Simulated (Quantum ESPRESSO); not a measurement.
## A series of single points on Al$_{2}$Au

System: Al$_{2}$Au (Fm-3m, 3 atoms in the cell).
Method: Kohn-Sham DFT of a periodic cell, PBEsol, GBRV 1.5 PBEsol, no spin polarisation (Quantum ESPRESSO 7.5).

The 7 runs differ only in the geometry, by an even scaling of the cell at fixed fractional positions. The structure derives from an entry of the Crystallography Open Database.

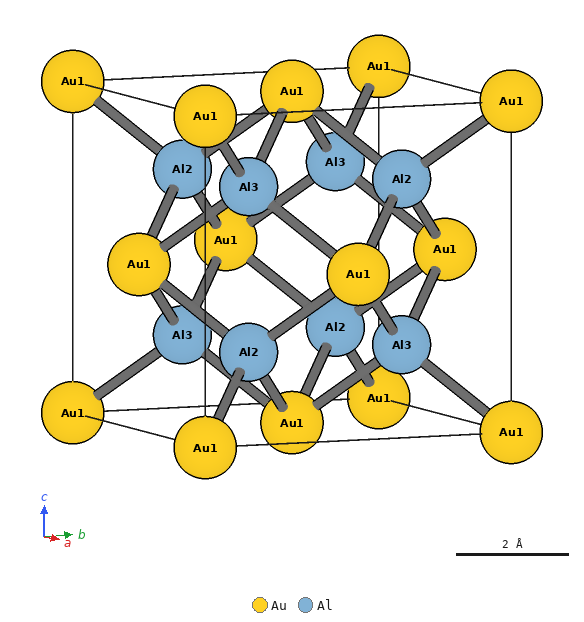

Figure 1. The structure of run 4 (ball-and-stick view of the cell 4 times as large as that of the calculation, set on its symmetry axes, seen slightly off an axis; atoms are numbered from 1 in the order of the input). An atom can appear more than once, as a periodic image.

**Input of run 4**
```
&CONTROL
  calculation = 'scf'
  prefix = 'pwscf'
  outdir = './tmp'
  pseudo_dir = './pseudo'
  tstress = .true.
  disk_io = 'nowf'
/
&SYSTEM
  ibrav = 0
  nat = 3
  ntyp = 2
  ecutwfc = 45
  ecutrho = 360
  nbnd = 15
  occupations = 'smearing'
  smearing = 'fd'
  degauss = 0.00367493
/
&ELECTRONS
  conv_thr = 6d-10
  electron_maxstep = 120
  mixing_beta = 0.5
/
ATOMIC_SPECIES
Au   196.9666 au_pbesol_v1.uspp.F.UPF
Al    26.9815 al_pbesol_v1.uspp.F.UPF
CELL_PARAMETERS angstrom
   0.0000000000    3.0000000000    3.0000000000
   3.0000000000    0.0000000000    3.0000000000
   3.0000000000    3.0000000000    0.0000000000
ATOMIC_POSITIONS crystal
Au     0.0000000000    0.0000000000    0.0000000000
Al     0.7500000000    0.7500000000    0.7500000000
Al     0.2500000000    0.2500000000    0.2500000000
K_POINTS automatic
8 8 8 0 0 0
```

Command:
```bash
OMP_NUM_THREADS=1 mpirun -n 2 pw.x -nk 2 -in pw.in > pw.out
```

Run 6 differs from it as follows:
```diff
-   0.0000000000    3.0000000000    3.0000000000
-   3.0000000000    0.0000000000    3.0000000000
-   3.0000000000    3.0000000000    0.0000000000
+   0.0000000000    3.0394782115    3.0394782115
+   3.0394782115    0.0000000000    3.0394782115
+   3.0394782115    3.0394782115    0.0000000000
```

**Results, with one run withheld**

| run | volume per atom (Å³) | free energy per atom, from the lowest run given (meV) | pressure (GPa) |
| --- | --- | --- | --- |
| 1 | 16.920 | 25.09 | 8.02 |
| 2 | 17.280 | 10.50 | 4.97 |
| 3 | 17.640 | 2.38 | 2.26 |
| 4 | 18.000 | 0.00 | −0.14 |
| 5 | 18.360 | 2.72 | −2.29 |
| 6 | 18.720 | ? | ? |
| 7 | 19.080 | 21.26 | −5.87 |

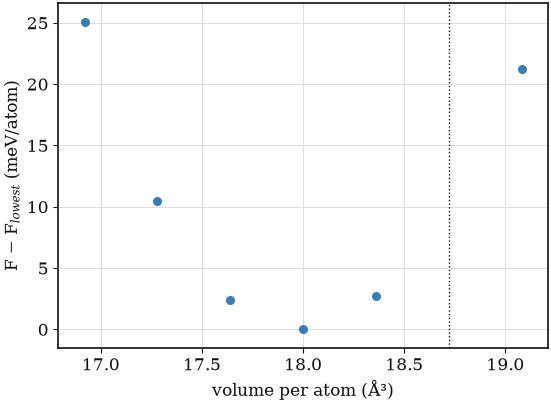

Figure 2. Free energy per atom of the runs given; the dotted line marks run 6.

What should run 6 give?

A cubic polynomial in V^(−2/3) (the Birch–Murnaghan form), fitted to the 6 runs given, misses them by under 0.01 meV per atom. With x = V^(−2/3) − 0.14637 Å⁻², it reads F = 0.29686 + 911.39 x + 6.8219e+05 x² + 2.1002e+06 x³ (meV per atom). At run 6 it gives 9.98 meV per atom, and the run itself gives 9.98. The slope of the fit gives a pressure −dF/dV of −4.16 GPa there, and the run prints −4.19 GPa. The fit has its minimum at 17.981 Å³ per atom, where V d²F/dV² gives 114 GPa: the bulk modulus at this level, since symmetry fixes the shape and the positions.

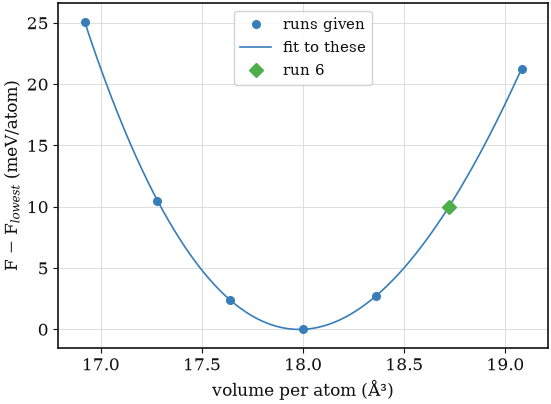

Figure 3. The fit and the withheld run.

**Some lines of the output (run 6)**
```
[...]
     total energy              =    -128.14120143 Ry
     total energy              =    -128.17251946 Ry
     total energy              =    -128.17549927 Ry
     total energy              =    -128.17524659 Ry
     total energy              =    -128.17531608 Ry
     total energy              =    -128.17536028 Ry
     total energy              =    -128.17536241 Ry
     total energy              =    -128.17536245 Ry
     total energy              =    -128.17536246 Ry
     the Fermi energy is     9.0154 ev
!    total energy              =    -128.17536246 Ry
     The total energy is F=E-TS. E is the sum of the following terms:
     Computing stress (Cartesian axis) and pressure
          total   stress  (Ry/bohr**3)                   (kbar)     P=      -41.88
```

Notes: Spin–orbit coupling is left out, which matters for Au.

Cost: 7 timed runs behind this (PBEsol single point; inputs of 3 atoms) needed 12 to 16 s of wall time each (median 12 s), on 2 MPI ranks of Intel Xeon 6975P-C (Granite Rapids). The hosts were shared with other jobs, which can slow a run.
